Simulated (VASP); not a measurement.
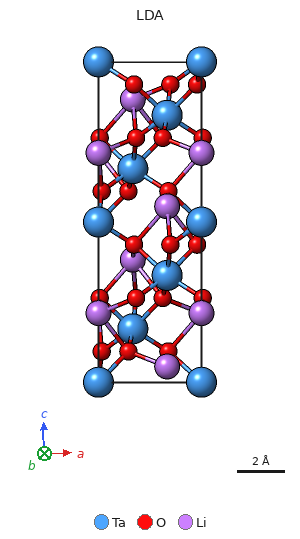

Crystalline LiTaO3 (set up in R3c), relaxed (cell and atoms) with several functionals. The picture shows the result with LDA. The picture is a ball-and-stick view of the conventional cell (3 times the calculation's cell), seen along the b axis. Lengths and directions refer to the drawn axes.

Computed with VASP 6.6.1: VASP PAW PBE potentials, recommended; VASP PAW LDA potentials, recommended (each functional with its own set). (plane-wave cutoff 600 eV; k-point mesh 5 × 5 × 5; occupations fermi-dirac; smearing width 0.05 eV; no spin polarisation)

```csv
functional,volume (Å³/atom),a (Å),c (Å)
BLYP,?,?,?
LDA,10.170,5.076,13.673
PBE,10.828,5.191,13.922
RPBE,11.134,5.241,14.039
PBEsol,10.508,5.141,13.773
revPBE,11.080,5.236,14.002
```

Question: Fill in the missing row.

Answer: With BLYP the volume is the largest of the series, above RPBE (11.134). The calculation gives 11.136 Å³/atom (a = 5.236 Å, c = 14.072 Å). In order of volume: LDA < PBEsol < PBE < revPBE < RPBE ≈ BLYP; the spread is 9.5 %.

Run times: 6 timed runs behind this (inputs of 10 atoms) took 16 to 30 min of wall time each (median 24 min), on one MPI rank of Intel Xeon 6975P-C (Granite Rapids). Of these: PBEsol cell relaxation, 16 min; revPBE cell relaxation, 30 min. Each time covers all that its run computed. The hosts were shared with other jobs, which can slow a run.
